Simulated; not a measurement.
# SnS$_{2}$ (slab): what the fields show

Input

```
crystal:
  lattice:
    - [5.799921007, 0.0, 0.0]
    - [0.0, 6.3561786888, 0.0]
    - [0.0, 0.0, 22.5046122155]
  atoms:
    - { symbol: Sn, position: [0.0, 0.5, 0.377700354] }
    - { symbol: S, position: [0.7451440802, 0.8333333333, 0.377700354] }
    - { symbol: S, position: [0.2548559198, 0.1666666667, 0.377700354] }
    - { symbol: Sn, position: [0.0, 0.0, 0.4592334513] }
    - { symbol: S, position: [0.7451440802, 0.3333333333, 0.4592334513] }
    - { symbol: S, position: [0.2548559198, 0.6666666667, 0.4592334513] }
    - { symbol: Sn, position: [0.0, 0.5, 0.5407665487] }
    - { symbol: S, position: [0.7451440802, 0.8333333333, 0.5407665487] }
    - { symbol: S, position: [0.2548559198, 0.1666666667, 0.5407665487] }
    - { symbol: Sn, position: [0.0, 0.0, 0.622299646] }
    - { symbol: S, position: [0.7451440802, 0.3333333333, 0.622299646] }
    - { symbol: S, position: [0.2548559198, 0.6666666667, 0.622299646] }
basis:
  ecutwfc: 420
kpoints:
  mp_grid: { grid: [5, 4, 1] }
hamiltonian:
  xc: pbe
  dispersion: d3bj
scf:
  occupations: { method: gaussian, width: 0.05 }
output:
  forces: true
  eigenvalues: true
  write_density: true
  write_potential: true
  elf: true
  volumetric_format: npy
relax:
  adjacent_minimum: "off"
  f_tol: 0.03
  max_steps: 70
  constraints: [{ sites: [0, 1, 2, 3, 4, 5] }]
efield:
  axis: 3
  dipole_correction: true
  ramp_width: 0.04
```

Command:

```sh
dft run input.yaml --threads 4 --pin off --max-ram 10240MiB --backend cpu --events-out ev --progress --plain --runs-dir out
```

The fields are those of the run's last geometry, not of the input's.

Relaxed with some atoms held in place (force components of up to 1.7 eV/Å remain on those).

These are results of DFT PBE+D3(BJ), scalar-relativistic, plane waves, PAW, not measurements.

Core electrons are frozen (PAW), and the valence fields are smoothed inside the atomic spheres.

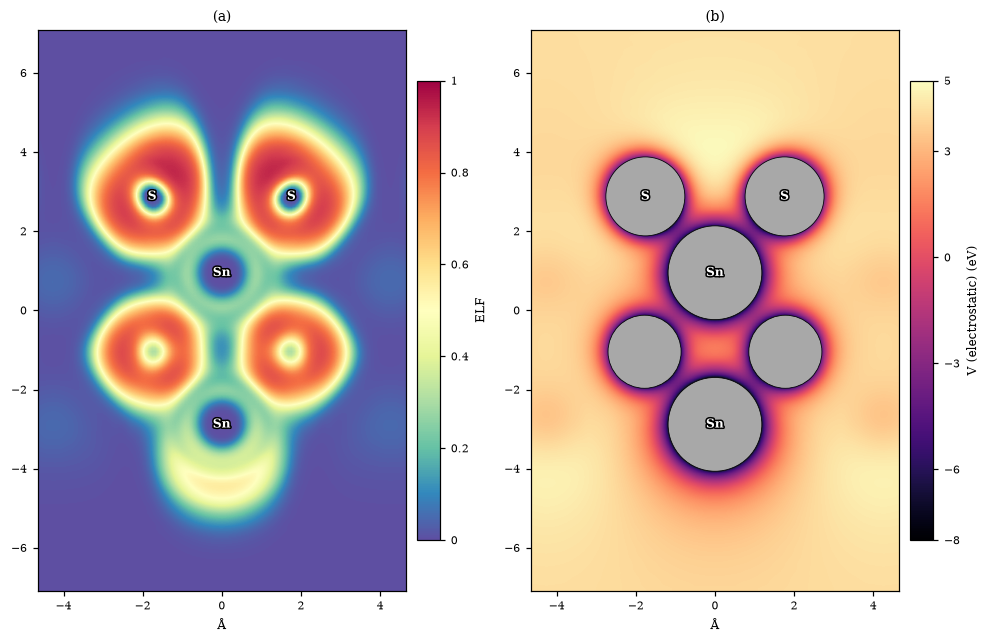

Figure 1. (a) electron localisation function; (b) electrostatic potential (local pseudopotential plus Hartree) felt by an electron on the (11̄0) plane of the calculation cell, a cut from vacuum to vacuum. Grey discs cover the atomic cores in the potential map.

What does the map show?

Answer.
- Atoms in the plane: Sn and S.
- Atoms just off the plane (S, 0.4 Å away) can leave unmarked features too.
- Sn–S (2.61 Å): the ELF peaks at about 0.85 in the valence shell of S, 0.8 Å from its nucleus, and is about 0.55 at the midpoint.
- The ELF also peaks beside S, away from the bonds: lone-pair regions.

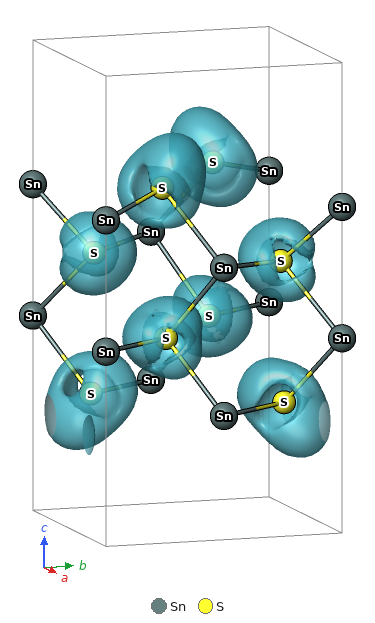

Figure 2. Isosurface of the ELF at 0.8 (cyan), seen slightly off an axis. Only the valence region is drawn (cores and ρ < 0.01 e/Å³ removed). Sticks mark near contacts.

Where are the electrons localised?

Answer. The ELF exceeds this value in eight regions wrapped around S (the valence shell of each), counted in one cell of 12 atoms. Counts are for one cell; the picture repeats the cell along the surface.


Sn–S (2.38 Å): the ELF peaks at about 0.80 in the valence shell of S, 0.9 Å from its nucleus, and is about 0.55 at the midpoint. Sn–S (2.49 Å): the ELF peaks at about 0.85 in the valence shell of S, 0.8 Å from its nucleus, and is about 0.55 at the midpoint.

Run time: a run of the PBE+D3(BJ) relaxation behind this (12 atoms in its input) needed 36 s (wall time) on 4 threads of AMD EPYC 9R45 (Zen 5), with a peak memory of 1.7 GiB. The host was shared, so the time is rough. The program was a development build.
